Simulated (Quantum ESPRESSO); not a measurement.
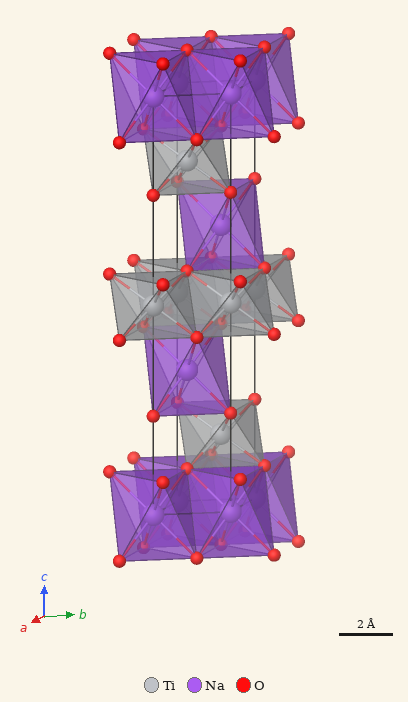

Figure 1. The input geometry (polyhedral view of the cell 3 times as large as that of the calculation, set on its symmetry axes, seen slightly off an axis; polyhedra are completed across the faces of the cell). An atom can appear more than once, as a periodic image.

# Projected density-of-states run of NaTiO2 (part 1 of 3)

The run: projected density-of-states run of NaTiO2 (4 atoms in the cell). Method and program: Kohn-Sham DFT of a periodic cell, PBEsol, DFT+U, GBRV 1.5 PBEsol, no spin polarisation (Quantum ESPRESSO 7.5).

The structure derives from a Materials Project entry.

The program's output:
```
This program is part of the open-source Quantum ESPRESSO suite
     for quantum simulation of materials; please cite
         "P. Giannozzi et al., J. Phys.:Condens. Matter 21 395502 (2009);
         "P. Giannozzi et al., J. Phys.:Condens. Matter 29 465901 (2017);
         "P. Giannozzi et al., J. Chem. Phys. 152 154105 (2020);
          URL
     in publications or presentations arising from this work. More details at

     Message from routine setup:
     using ibrav=0 with symmetry is DISCOURAGED, use correct ibrav instead

     K-points division:     npool     =       2
     Subspace diagonalization in iterative solution of the eigenvalue problem:
     a serial algorithm will be used

     G-vector sticks info
     --------------------
     sticks:   dense  smooth     PW     G-vecs:    dense   smooth      PW
     Sum        1691     841    287                33025    11647    2317

     Using Slab Decomposition

     bravais-lattice index     =            0
     lattice parameter (alat)  =       8.0000  a.u.
     unit-cell volume          =     286.4806 (a.u.)^3
     number of atoms/cell      =            4
     number of atomic types    =            3
     number of electrons       =        33.00
     number of Kohn-Sham states=           27
     kinetic-energy cutoff     =      45.0000  Ry
     charge density cutoff     =     360.0000  Ry
     scf convergence threshold =      8.0E-10
     mixing beta               =       0.3000
     number of iterations used =            8  plain     mixing
     Exchange-correlation= SLA  PW   PSX  PSC
                           (   1   4  10   8   0   0   0)
     Hubbard projectors: ortho-atomic
     Hubbard parameters of DFT+U (Dudarev formulation) in eV:
     U(Ti-3d) =  6.0000

     Internal variables: lda_plus_u =T, lda_plus_u_kind = 0

     Internal variables: orbital_resolved =F, hub_pot_fix =F, apply_U = F

     celldm(1)=   8.000000  celldm(2)=   0.000000  celldm(3)=   0.000000
     celldm(4)=   0.000000  celldm(5)=   0.000000  celldm(6)=   0.000000

     crystal axes: (cart. coord. in units of alat)
               a(1) = (   0.355881   0.205468   1.275340 )
               a(2) = (  -0.355881   0.205468   1.275340 )
               a(3) = (   0.000000  -0.410936   1.275340 )

     reciprocal axes: (cart. coord. in units 2 pi/alat)
               b(1) = (  1.404965  0.811157  0.261368 )
               b(2) = ( -1.404965  0.811157  0.261368 )
               b(3) = (  0.000000 -1.622314  0.261368 )

     PseudoPot. # 1 for Ti read from file:
     ti_pbesol_v1.4.uspp.F.UPF
     Pseudo is Ultrasoft + core correction, Zval = 12.0
     Generated by new atomic code, or converted to UPF format
     Using radial grid of  851 points,  6 beta functions with:
                l(1) =   0
                l(2) =   0
                l(3) =   1
                l(4) =   1
                l(5) =   2
                l(6) =   2
     Q(r) pseudized with  6 coefficients,  rinner =    1.000   1.000   1.000
                                                       1.000   1.000

     PseudoPot. # 2 for Na read from file:
     na_pbesol_v1.5.uspp.F.UPF
     Pseudo is Ultrasoft, Zval =  9.0
     Generated by new atomic code, or converted to UPF format
     Using radial grid of  819 points,  5 beta functions with:
                l(1) =   0
                l(2) =   0
                l(3) =   1
                l(4) =   1
                l(5) =   2
     Q(r) pseudized with  8 coefficients,  rinner =    1.250   1.250   1.250
                                                       1.250   1.250

     PseudoPot. # 3 for O  read from file:
     o_pbesol_v1.2.uspp.F.UPF
     Pseudo is Ultrasoft + core correction, Zval =  6.0
     Generated by new atomic code, or converted to UPF format
     Using radial grid of  737 points,  5 beta functions with:
                l(1) =   0
                l(2) =   0
                l(3) =   1
                l(4) =   1
                l(5) =   2
     Q(r) pseudized with  8 coefficients,  rinner =    0.900   0.900   0.900
                                                       0.900   0.900

     atomic species   valence    mass     pseudopotential
     Ti               12.00    47.86700     Ti( 1.00)
     Na                9.00    22.98980     Na( 1.00)
     O                 6.00    15.99900     O ( 1.00)

     12 Sym. Ops., with inversion, found

   Cartesian axes

     site n.     atom                  positions (alat units)
         1        Ti     tau(   1) = (   0.0000000   0.0000000   1.9130095  )
         2        Na     tau(   2) = (   0.0000000   0.0000000   0.0000000  )
         3        O      tau(   3) = (  -0.0000000  -0.0000000   0.9036919  )
         4        O      tau(   4) = (  -0.0000000   0.0000000   2.9223271  )

     number of k points=    65  Fermi-Dirac smearing, width (Ry)=  0.0037
                       cart. coord. in units 2pi/alat
        k(    1) = (   0.0000000   0.0000000   0.0000000), wk =   0.0039062
        k(    2) = (   0.0000000  -0.2027893   0.0326710), wk =   0.0234375
        k(    3) = (   0.0000000  -0.4055786   0.0653421), wk =   0.0234375
        k(    4) = (   0.0000000  -0.6083679   0.0980131), wk =   0.0234375
        k(    5) = (   0.0000000   0.8111571  -0.1306841), wk =   0.0117188
        k(    6) = (  -0.1756207  -0.1013946   0.0653421), wk =   0.0234375
        k(    7) = (  -0.1756207  -0.3041839   0.0980131), wk =   0.0468750
        k(    8) = (  -0.1756207  -0.5069732   0.1306841), wk =   0.0468750
        k(    9) = (  -0.1756207   0.9125518  -0.0980131), wk =   0.0468750
        k(   10) = (  -0.1756207   0.7097625  -0.0653421), wk =   0.0468750
        k(   11) = (  -0.1756207   0.5069732  -0.0326710), wk =   0.0468750
        k(   12) = (  -0.1756207   0.3041839   0.0000000), wk =   0.0234375
        k(   13) = (  -0.3512413  -0.2027893   0.1306841), wk =   0.0234375
        k(   14) = (  -0.3512413  -0.4055786   0.1633552), wk =   0.0468750
        k(   15) = (  -0.3512413   1.0139464  -0.0653421), wk =   0.0468750
        k(   16) = (  -0.3512413   0.8111571  -0.0326710), wk =   0.0468750
        k(   17) = (  -0.3512413   0.6083679   0.0000000), wk =   0.0234375
        k(   18) = (  -0.5268620  -0.3041839   0.1960262), wk =   0.0234375
        k(   19) = (  -0.5268620   1.1153411  -0.0326710), wk =   0.0468750
        k(   20) = (  -0.5268620   0.9125518   0.0000000), wk =   0.0234375
        k(   21) = (   0.7024827   0.4055786  -0.2613683), wk =   0.0117188
        k(   22) = (   0.0000000   0.0000000   0.0980131), wk =   0.0078125
        k(   23) = (   0.0000000  -0.2027893   0.1306841), wk =   0.0234375
        k(   24) = (   0.0000000  -0.4055786   0.1633552), wk =   0.0234375
        k(   25) = (   0.0000000   1.0139464  -0.0653421), wk =   0.0234375
        k(   26) = (   0.0000000   0.8111571  -0.0326710), wk =   0.0234375
        k(   27) = (   0.0000000   0.6083679   0.0000000), wk =   0.0234375
        k(   28) = (   0.0000000   0.4055786   0.0326710), wk =   0.0234375
        k(   29) = (  -0.1756207  -0.1013946   0.1633552), wk =   0.0234375
        k(   30) = (  -0.1756207  -0.3041839   0.1960262), wk =   0.0468750
        k(   31) = (  -0.1756207   1.1153411  -0.0326710), wk =   0.0468750
        k(   32) = (  -0.1756207   0.9125518   0.0000000), wk =   0.0468750
        k(   33) = (  -0.1756207   0.7097625   0.0326710), wk =   0.0468750
        k(   34) = (  -0.1756207   0.5069732   0.0653421), wk =   0.0468750
        k(   35) = (  -0.3512413  -0.2027893   0.2286972), wk =   0.0234375
        k(   36) = (  -0.3512413   1.2167357   0.0000000), wk =   0.0468750
        k(   37) = (  -0.3512413   1.0139464   0.0326710), wk =   0.0468750
        k(   38) = (  -0.3512413   0.8111571   0.0653421), wk =   0.0468750
        k(   39) = (  -0.3512413   0.6083679   0.0980131), wk =   0.0468750
        k(   40) = (   0.8781034   0.5069732  -0.2286972), wk =   0.0234375
        k(   41) = (   0.8781034   0.3041839  -0.1960262), wk =   0.0468750
        k(   42) = (   0.8781034   0.1013946  -0.1633552), wk =   0.0468750
        k(   43) = (   0.8781034  -0.1013946  -0.1306841), wk =   0.0234375
        k(   44) = (   0.7024827   0.4055786  -0.1633552), wk =   0.0234375
        k(   45) = (   0.7024827   0.2027893  -0.1306841), wk =   0.0468750
        k(   46) = (   0.5268620   0.3041839  -0.0980131), wk =   0.0234375
        k(   47) = (   0.0000000   0.0000000   0.1960262), wk =   0.0078125
        k(   48) = (   0.0000000  -0.2027893   0.2286972), wk =   0.0234375
        k(   49) = (   0.0000000   1.2167357   0.0000000), wk =   0.0234375
        k(   50) = (   0.0000000   1.0139464   0.0326710), wk =   0.0234375
        k(   51) = (   0.0000000   0.8111571   0.0653421), wk =   0.0234375
        k(   52) = (  -0.1756207  -0.1013946   0.2613683), wk =   0.0234375
        k(   53) = (  -0.1756207   1.3181304   0.0326710), wk =   0.0468750
        k(   54) = (  -0.1756207   1.1153411   0.0653421), wk =   0.0468750
        k(   55) = (  -0.1756207   0.9125518   0.0980131), wk =   0.0468750
        k(   56) = (   1.0537240   0.6083679  -0.1960262), wk =   0.0234375
        k(   57) = (   1.0537240   0.4055786  -0.1633552), wk =   0.0468750
        k(   58) = (   1.0537240   0.2027893  -0.1306841), wk =   0.0234375
        k(   59) = (   0.8781034   0.5069732  -0.1306841), wk =   0.0234375
        k(   60) = (   0.0000000  -0.0000000   0.2940393), wk =   0.0078125
        k(   61) = (   0.0000000   1.4195250   0.0653421), wk =   0.0234375
        k(   62) = (   0.0000000   1.2167357   0.0980131), wk =   0.0234375
        k(   63) = (   1.2293447   0.7097625  -0.1633552), wk =   0.0234375
        k(   64) = (   1.2293447   0.5069732  -0.1306841), wk =   0.0234375
        k(   65) = (   0.0000000   0.0000000  -0.3920524), wk =   0.0039062

     Dense  grid:    33025 G-vectors     FFT dimensions: (  72,  72,  72)

     Smooth grid:    11647 G-vectors     FFT dimensions: (  45,  45,  45)

     Check: negative core charge=   -0.000010

     Initial potential from superposition of free atoms

     starting charge      31.9935, renormalised to      33.0000

     negative rho (up, down):  9.947E-04 0.000E+00

     STARTING HUBBARD OCCUPATIONS:

     =================== HUBBARD OCCUPATIONS ===================
     ------------------------ ATOM    1 ------------------------
     Tr[ns(  1)] =   1.00000
     eigenvalues:
       0.100  0.100  0.100  0.100  0.100
     eigenvectors (columns):
       1.000  0.000  0.000  0.000  0.000
       0.000  1.000  0.000  0.000  0.000
       0.000  0.000  1.000  0.000  0.000
       0.000  0.000  0.000  1.000  0.000
       0.000  0.000  0.000  0.000  1.000
     occupation matrix ns (before diag.):
       0.100  0.000  0.000  0.000  0.000
       0.000  0.100  0.000  0.000  0.000
       0.000  0.000  0.100  0.000  0.000
       0.000  0.000  0.000  0.100  0.000
       0.000  0.000  0.000  0.000  0.100

     Number of occupied Hubbard levels =    1.0000

     Atomic wfc used for Hubbard projectors are orthogonalized

     Starting wfcs are   23 randomized atomic wfcs +    4 random wfcs

     Self-consistent Calculation

     iteration #  1     ecut=    45.00 Ry     beta= 0.30
     Davidson diagonalization with overlap
     ethr =  1.00E-02,  avg # of iterations =  5.5

     =================== HUBBARD OCCUPATIONS ===================
     ------------------------ ATOM    1 ------------------------
     Tr[ns(  1)] =   1.77453
     eigenvalues:
       0.145  0.145  0.159  0.219  0.219
     eigenvectors (columns):
      -0.000 -0.000 -1.000  0.000 -0.000
       0.183  0.758  0.000  0.434  0.451
       0.758 -0.183 -0.000  0.451 -0.434
      -0.608  0.147  0.000  0.562 -0.541
      -0.147 -0.608  0.000  0.541  0.562
     occupation matrix ns (before diag.):
       0.159  0.000  0.000  0.000  0.000
       0.000  0.174  0.000 -0.000  0.036
       0.000  0.000  0.174  0.036  0.000
       0.000 -0.000  0.036  0.190 -0.000
       0.000  0.036  0.000 -0.000  0.190

     Number of occupied Hubbard levels =    1.7745

     negative rho (up, down):  1.062E-03 0.000E+00

     total energy              =    -278.76658781 Ry
     estimated scf accuracy    <       0.74910154 Ry

     iteration #  2     ecut=    45.00 Ry     beta= 0.30
     Davidson diagonalization with overlap
     ethr =  2.27E-03,  avg # of iterations =  1.8

     negative rho (up, down):  9.367E-04 0.000E+00

     total energy              =    -278.82817170 Ry
     estimated scf accuracy    <       0.12455711 Ry

     iteration #  3     ecut=    45.00 Ry     beta= 0.30
     Davidson diagonalization with overlap
     ethr =  3.77E-04,  avg # of iterations =  3.4

     negative rho (up, down):  8.990E-04 0.000E+00

     total energy              =    -278.83300206 Ry
     estimated scf accuracy    <       0.02363202 Ry

     iteration #  4     ecut=    45.00 Ry     beta= 0.30
     Davidson diagonalization with overlap
     ethr =  7.16E-05,  avg # of iterations =  4.0

     negative rho (up, down):  8.383E-04 0.000E+00

     total energy              =    -278.83449132 Ry
     estimated scf accuracy    <       0.00530346 Ry

     iteration #  5     ecut=    45.00 Ry     beta= 0.30
     Davidson diagonalization with overlap
     ethr =  1.61E-05,  avg # of iterations =  3.0

     negative rho (up, down):  8.141E-04 0.000E+00

     total energy              =    -278.83485738 Ry
     estimated scf accuracy    <       0.00051945 Ry

     iteration #  6     ecut=    45.00 Ry     beta= 0.30
     Davidson diagonalization with overlap
     ethr =  1.57E-06,  avg # of iterations =  5.2

     negative rho (up, down):  8.018E-04 0.000E+00

     total energy              =    -278.83492749 Ry
     estimated scf accuracy    <       0.00008459 Ry

     iteration #  7     ecut=    45.00 Ry     beta= 0.30
     Davidson diagonalization with overlap
     ethr =  2.56E-07,  avg # of iterations =  2.0

     negative rho (up, down):  7.984E-04 0.000E+00

     total energy              =    -278.83494232 Ry
     estimated scf accuracy    <       0.00000911 Ry

     iteration #  8     ecut=    45.00 Ry     beta= 0.30
     Davidson diagonalization with overlap
     ethr =  2.76E-08,  avg # of iterations =  1.0

     negative rho (up, down):  7.978E-04 0.000E+00

     total energy              =    -278.83494623 Ry
     estimated scf accuracy    <       0.00000308 Ry

     iteration #  9     ecut=    45.00 Ry     beta= 0.30
     Davidson diagonalization with overlap
     ethr =  9.34E-09,  avg # of iterations =  1.3

     negative rho (up, down):  7.982E-04 0.000E+00

     total energy              =    -278.83494807 Ry
     estimated scf accuracy    <       0.00000134 Ry

     iteration # 10     ecut=    45.00 Ry     beta= 0.30
     Davidson diagonalization with overlap
     ethr =  4.06E-09,  avg # of iterations =  1.6

     negative rho (up, down):  7.978E-04 0.000E+00

     total energy              =    -278.83495041 Ry
     estimated scf accuracy    <       0.00000169 Ry

     iteration # 11     ecut=    45.00 Ry     beta= 0.30
     Davidson diagonalization with overlap
     ethr =  4.06E-09,  avg # of iterations =  2.0

     negative rho (up, down):  7.970E-04 0.000E+00
```

The Quantum ESPRESSO run behind this (4 atoms in its input) took 2.9 min of wall time on 2 MPI ranks of Arm Neoverse V2. The host was shared, so the time is rough.
